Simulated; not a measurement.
```xyz
4
Lattice="3.5366 0.0000 0.0000 0.0000 3.5366 0.0000 0.0000 0.0000 3.5366" Properties=species:S:1:pos:R:3 pbc="T T T"
Co    0.0000    0.0000    0.0000
Co    1.7683    1.7683    0.0000
Co    1.7683    0.0000    1.7683
Co    0.0000    1.7683    1.7683
```

Space group Fm-3m; a cell that goes back to a database of computed crystals (as listed there, or changed since), not necessarily the ambient phase; computed pressure about −3 GPa in this cell; spin-polarised.

These are results of Kohn-Sham DFT of a periodic cell, PBE, built-in PAW, not measurements.

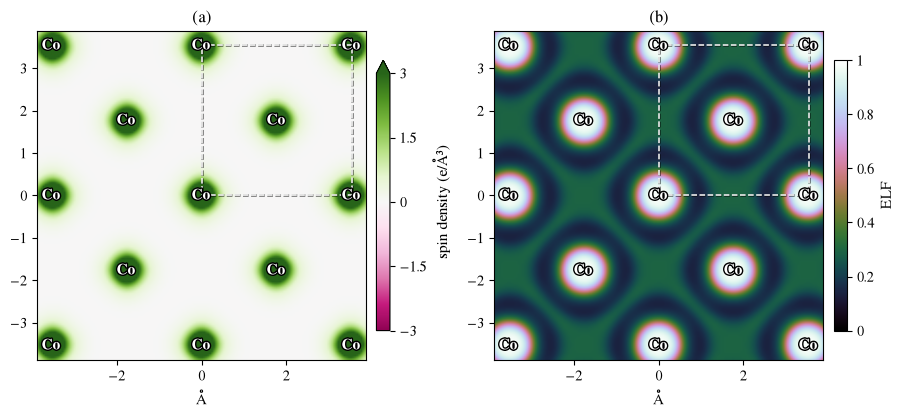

Co. (a) spin density (up minus down); (b) electron localisation function on the (100) plane of the conventional cell.

In a PAW calculation such maps are meaningful between the atoms, not at the nuclei.

> Read the bonding off the picture.

- Atoms in the plane: Co.
- Co–Co (2.50 Å): the ELF is about 0.25 at the midpoint (no shared electron pair shows on this line).
- The features right at Co lie inside the PAW spheres, where the map follows smoothed inner orbitals and isn't to be read closely.
- The largest spin moments sit on Co: +1.7 μB (×4) in one cell of 4 atoms: parallel main moments, as they must be, since the calculation's own cell holds one magnetic site. The cell of the calculation (1 atoms) carries 1.6 μB of net spin moment.

Cost: the PBE single point behind this took 2.3 s of wall time on one thread of Intel Xeon Platinum 8488C (Sapphire Rapids). Command: `dft run input.yaml --threads 1 --pin off --max-ram 2560MiB --backend cpu --events-out ev --progress --plain --runs-dir out`. The host was shared, and the program was a development build.
